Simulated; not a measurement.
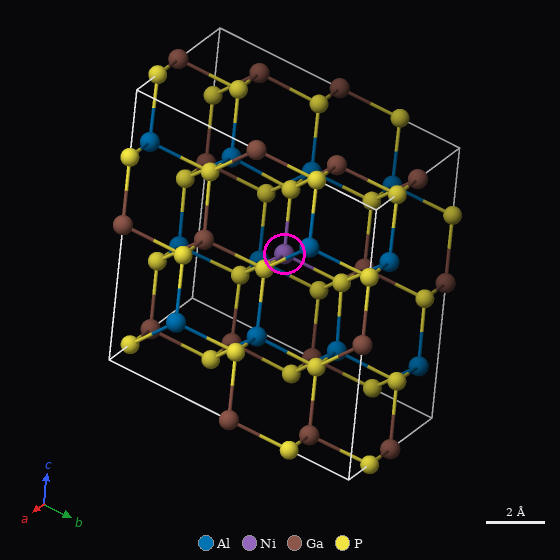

Drawn in the ball-and-stick manner and seen slightly off an axis. One supercell is framed, with atoms on its boundary repeated. The host is AlGaP₂, in a cell of 32 sites, and the cell is neutral. A ring marks the defect's site.

Name the defect and give its surroundings.

Nickel on a gallium site (a substitutional impurity). It is bonded to four P in a tetrahedral arrangement at about 2.3 Å.

Run with DFT PBE, scalar-relativistic, plane waves, PAW and these settings: 420 eV cutoff, a 2×2×2 grid in reciprocal space, Gaussian smearing of 0.01 eV, collinear spins.

Does the calculation give a net moment?

Yes, 3.0 μB in the cell.

The atoms were relaxed in the host's cell with the program, DFT PBE, scalar-relativistic, plane waves, PAW.

Cost: the PBE relaxation behind this (32 atoms in its input) took 2.7 min (wall time) on 4 threads of Arm Neoverse V2, with a peak memory of 2.2 GiB. The machine was shared, so the time is rough. The program was a development build.
